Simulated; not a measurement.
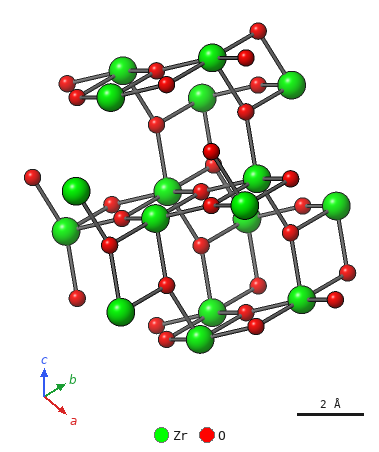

Starting structure of a defect cell of composition Zr6O11. Style: ball-and-stick. Shown: the atoms within 5.8 Å of the atom that moves most (axes of the conventional cell (2 times the calculation's cell)), from a free direction. Lengths and directions refer to the drawn axes.

Case: O vacancy, atoms relaxed.

Theory: DFT PBE, scalar-relativistic, plane waves, PAW.

Input
```yaml
crystal:
  lattice:
    - [4.0311985916, 4.0311985916, 0.0]
    - [2.0155992958, 2.0155992958, 5.3802048296]
    - [8.0623971832, -4.0311985916, 0.0]
  atoms:
    - { symbol: Zr, position: [0.0, 0.0, 0.0] }
    - { symbol: Zr, position: [0.3333333333, 0.0, 0.3333333333] }
    - { symbol: Zr, position: [0.6666666667, 0.0, 0.6666666667] }
    - { symbol: Zr, position: [0.0833333333, 0.5, 0.8333333333] }
    - { symbol: Zr, position: [0.4166666667, 0.5, 0.1666666667] }
    - { symbol: Zr, position: [0.75, 0.5, 0.5] }
    - { symbol: O, position: [0.5345146298, 0.5976374071, 0.3333333333] }
    - { symbol: O, position: [0.8678479631, 0.5976374071, 0.6666666667] }
    - { symbol: O, position: [0.7988187035, 0.4023625929, 0.0] }
    - { symbol: O, position: [0.1321520369, 0.4023625929, 0.3333333333] }
    - { symbol: O, position: [0.4654853702, 0.4023625929, 0.6666666667] }
    - { symbol: O, position: [0.8821520369, 0.9023625929, 0.8333333333] }
    - { symbol: O, position: [0.2154853702, 0.9023625929, 0.1666666667] }
    - { symbol: O, position: [0.5488187035, 0.9023625929, 0.5] }
    - { symbol: O, position: [0.2845146298, 0.0976374071, 0.8333333333] }
    - { symbol: O, position: [0.6178479631, 0.0976374071, 0.1666666667] }
    - { symbol: O, position: [0.9511812965, 0.0976374071, 0.5] }
basis:
  ecutwfc: 420
kpoints:
  mp_grid: { grid: [4, 4, 4] }
hamiltonian:
  xc: pbe
scf:
  occupations: { method: gaussian, width: 0.05 }
output:
  forces: true
  stress: true
  eigenvalues: true
  write_density: true
  write_potential: true
  elf: true
  volumetric_format: npy
relax:
  adjacent_minimum: "off"
  f_tol: 0.02
  max_steps: 50
```

Launched with:
```bash
dft run input.yaml --threads 4 --pin off --max-ram 9216MiB --backend cpu --events-out ev --progress --plain --runs-dir out
```

Where does the relaxation end?

The energy falls by 80.0 meV per cell of the calculation in 4 geometry steps. Largest force component: 0.59 eV/Å at the start, 0.02 eV/Å at the end. The largest moves, 0.083 Å, are those of O12, O13, O15 and O16. O16 goes along [−1 0 1]. By element the largest moves are O 0.083 Å, Zr 0.029 Å. The lattice vectors keep their values. Among the contacts that change: Zr1–O9 2.165 → 2.215 Å, Zr1–O12 2.083 → 2.052 Å, Zr2–O13 2.083 → 2.108 Å, Zr2–O7 2.165 → 2.141 Å. Among the angles between lasting bonds that change: O13–Zr5–O16 180.0° → 176.3°, Zr4–O9–Zr5 150.8° → 154.2°, O7–Zr5–O16 104.6° → 107.6°. The run took 70 s on 4 threads of Arm Neoverse V2, with other jobs on the host, peak memory 1 GiB.

The end point in the same view:

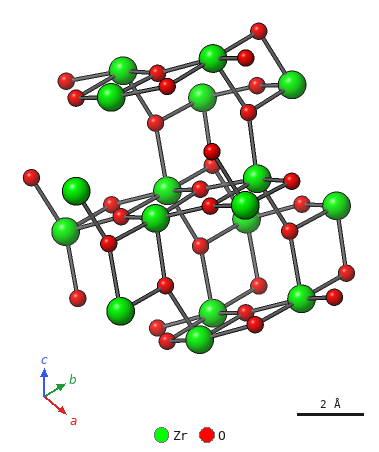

Limits of the set-up: the periodic images lie only 5.7 Å apart, so the values are limited by the cell's size.
